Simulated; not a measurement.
System: Ga$_{2}$O$_{3}$.

The calculation's input:

```
crystal:
  lattice:
    - [2.4922617652, 1.438908001, 4.4806389205]
    - [-2.4922617652, 1.438908001, 4.4806389205]
    - [0.0, -2.877816002, 4.4806389205]
  atoms:
    - { symbol: Ga, position: [0.8554263236, 0.8554263236, 0.8554263236] }
    - { symbol: Ga, position: [0.6445736764, 0.6445736764, 0.6445736764] }
    - { symbol: Ga, position: [0.1445736764, 0.1445736764, 0.1445736764] }
    - { symbol: Ga, position: [0.3554263236, 0.3554263236, 0.3554263236] }
    - { symbol: O, position: [0.75, 0.4463665335, 0.0536334665] }
    - { symbol: O, position: [0.4463665335, 0.0536334665, 0.75] }
    - { symbol: O, position: [0.0536334665, 0.75, 0.4463665335] }
    - { symbol: O, position: [0.25, 0.5536334665, 0.9463665335] }
    - { symbol: O, position: [0.9463665335, 0.25, 0.5536334665] }
    - { symbol: O, position: [0.5536334665, 0.9463665335, 0.25] }
kpoints:
  mp_grid: { grid: [6, 6, 6] }
  band_path:
    path:
      - [0.0, 0.0, 0.0]
      - [0.5, 0.5, 0.5]
      - [0.764579819, 0.235420181, 0.5]
      - [0.5, -0.235420181, 0.235420181]
      - [0.5, 0.0, 0.0]
      - [0.3677100905, -0.3677100905, 0.0]
      - [0.6322899095, 0.0, 0.3677100905]
      - [0.5, 0.0, 0.5]
      - [0.0, 0.166667, -0.166667]
    npoints: 1
hamiltonian:
  xc: pbe
scf:
  occupations: { method: fixed }
  n_extra_bands: 12
magnetization:
  noncollinear: true
  spin_orbit: true
output:
  forces: true
  stress: true
  eigenvalues: true
  write_density: true
  write_potential: true
  elf: true
  volumetric_format: npy
```

Run with:

```sh
dft run input.yaml --threads 4 --pin off --max-ram 6451MiB --backend cpu --events-out ev --progress --plain --runs-dir out
```

Below, planes, directions and counts refer to the conventional cell (a = 4.98 Å, b = 4.98 Å, c = 13.44 Å, α = 90.00°, β = 90.00°, γ = 120.00°).

Space group R-3c; a cell that goes back to a database of computed crystals (as listed there, or changed since), not necessarily the ambient phase; started from the database structure prototype, which need not be the ambient phase; computed pressure about 9 GPa in this cell.

Level of theory: DFT, PBE with spin-orbit coupling, plane waves, PAW.

Question: Predict the valence pseudo-density and electron localisation function between the atoms.

Answer: Ga–O (1.93 Å): ρ is about 0.7 e/Å³ halfway; the ELF peaks at about 0.85 in the valence shell of O, 0.6 Å from its nucleus, and is about 0.35 at the midpoint.
Ga–O (2.07 Å): ρ at the midpoint is about 0.5 e/Å³; the ELF peaks at about 0.85 in the valence shell of O, 0.6 Å from its nucleus, and is about 0.25 at the midpoint (no shared electron pair shows on this line).

Question: Does the calculation give a band gap?

Answer: It is gapped, with a Kohn–Sham gap of 2.9 eV on the k-point mesh, an upper bound to the gap of this method.

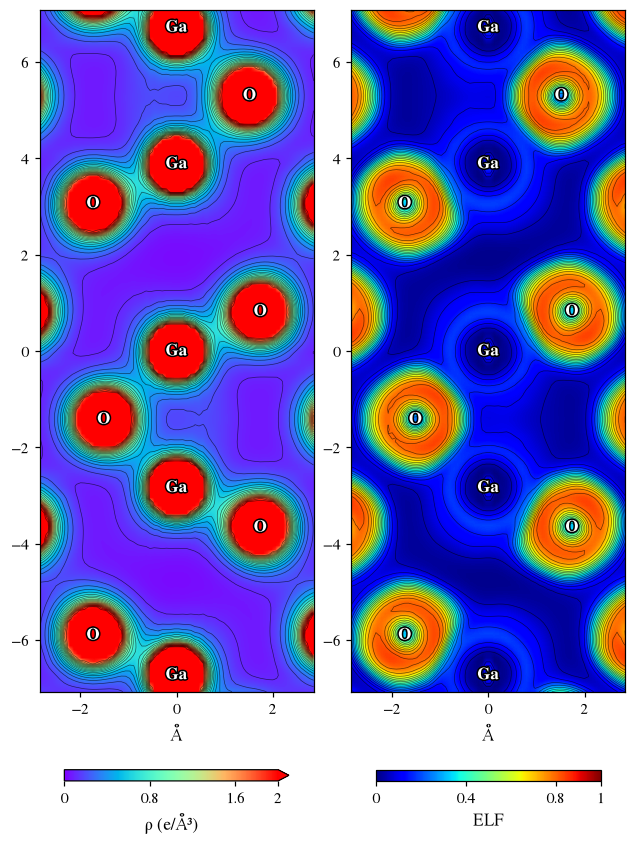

Computed valence pseudo-density and electron localisation function on the (100) plane of the conventional cell, in this order. 

The density is the valence pseudo-density of a PAW calculation; it isn't the true density close to the nuclei.

The run behind this (10 atoms in its input) took 57 s (wall time) on 4 threads of Intel Xeon at 2.5 GHz (Skylake/Cascade Lake), with a peak memory of 1.2 GiB. The host was shared, so the time is rough. The program was a development build.
